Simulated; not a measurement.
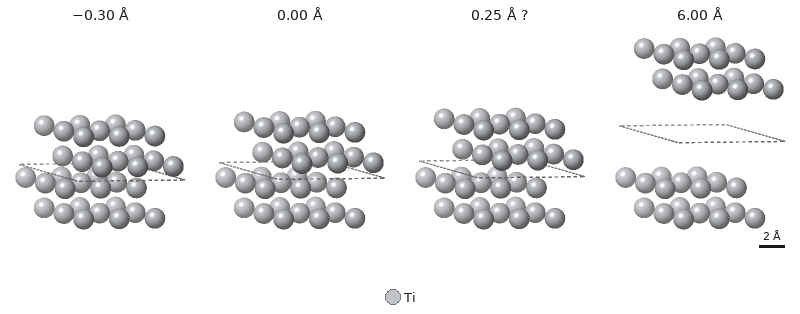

A scan of solid Ti (Fm-3m): the crystal is pulled apart rigidly along the normal of the (1 1 1) plane of the conventional cell, at a cut between a plane of Ti below and one of Ti above, 2.34 Å apart. One cut stands in each cell, which starts 14.0 Å high; nothing is relaxed, and the dashed outline marks the cut. The picture is a spheres-only view of the layers on both sides of the cut, seen from the side, nearly along the cut plane.

Level of theory: DFT PBEsol, scalar-relativistic, plane waves, PAW. Settings: plane-wave cutoff 420 eV; k-point mesh 23 × 23 × 5; occupations gaussian; smearing width 0.15 eV; no spin polarisation. Energies (free energies at the smearing named) are counted from the relaxed crystal.

```json
{"opening (Å)": "−0.30", "ΔE per area (J/m²)": "0.396"}
{"opening (Å)": "−0.15", "ΔE per area (J/m²)": "0.083"}
{"opening (Å)": "0.00", "ΔE per area (J/m²)": "0.000"}
{"opening (Å)": "0.25", "ΔE per area (J/m²)": "?"}
{"opening (Å)": "0.50", "ΔE per area (J/m²)": "0.537"}
{"opening (Å)": "0.75", "ΔE per area (J/m²)": "1.043"}
{"opening (Å)": "1.00", "ΔE per area (J/m²)": "1.584"}
{"opening (Å)": "1.50", "ΔE per area (J/m²)": "2.555"}
{"opening (Å)": "2.00", "ΔE per area (J/m²)": "3.241"}
{"opening (Å)": "3.00", "ΔE per area (J/m²)": "3.933"}
{"opening (Å)": "4.50", "ΔE per area (J/m²)": "4.201"}
{"opening (Å)": "6.00", "ΔE per area (J/m²)": "4.226"}
```

One row is withheld. What is its energy?

Answer. A straight line between the two neighbours gives 0.269 J/m². A cubic through the four nearest rows (−0.15, 0.00, 0.50, 0.75) gives, with Lagrange weights, (−0.3561)(0.083) + (0.8889)(0.000) + (0.6154)(0.537) + (−0.1481)(1.043) = 0.146 J/m². The calculation gives 0.152 J/m², so the cubic is 0.006 J/m² too low and the straight line 0.117 J/m² too high, as the curve bends upwards here.

The whole profile:

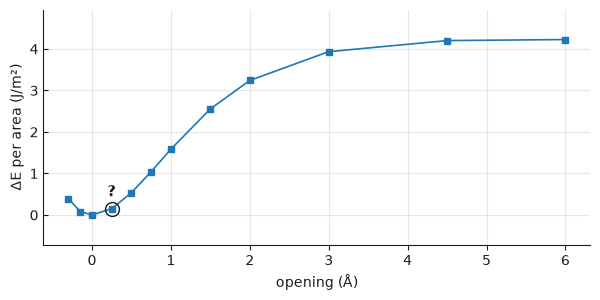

Run times: 12 of the runs behind this (PBEsol single point; inputs of 6 atoms) took 26 to 55 s of wall time each (median 33 s), on 2 threads of Arm Neoverse V2. Launch command: `dft run input.yaml --threads 2 --pin off --max-ram 5120MiB --backend cpu --events-out ev --progress --plain --runs-dir out`. The hosts were shared with other jobs. The program was a development build.
